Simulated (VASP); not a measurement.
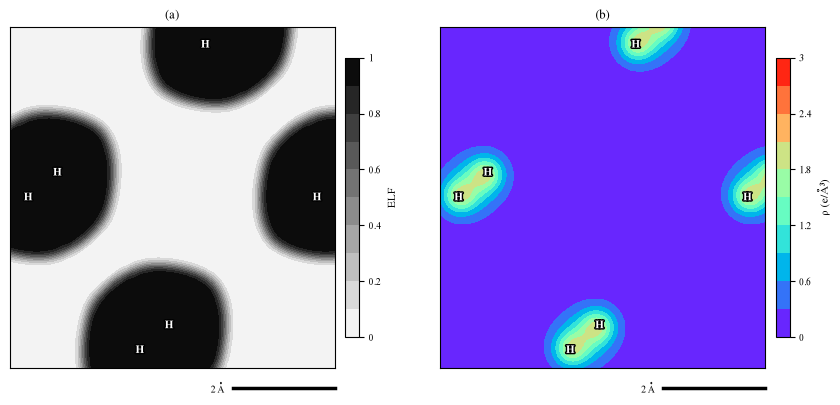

*H. (a) electron localisation function; (b) valence pseudo-density on the (010) plane of the conventional cell.*

Space group C2/m; a cell that goes back to a database of computed crystals (as listed there, or changed since), not necessarily the ambient phase.

Computed with Kohn-Sham DFT of a periodic cell, PBE, VASP PAW PBE potentials, recommended in VASP.

The density is the valence pseudo-density of a PAW calculation; it isn't the true density close to the nuclei.

Question: Interpret the plot.

Answer: The section cuts through H sites.
H–H (0.75 Å): ρ is about 1.8 e/Å³ halfway; the ELF peaks at about 1 between the atoms.
The density dies away to nearly zero in the voids.

Question: Does the calculation give a band gap?

Answer: It is gapped, with a Kohn–Sham gap of 9.0 eV on the k-point mesh (the band edges may lie off the mesh, which would make the gap smaller).

The PBE single point behind this (4 atoms in its input) took 14 s on one MPI rank of Intel Xeon 6975P-C (Granite Rapids). Command: `mpirun -np 1 vasp_std > vasp.out`. The host was shared, so the time is rough.
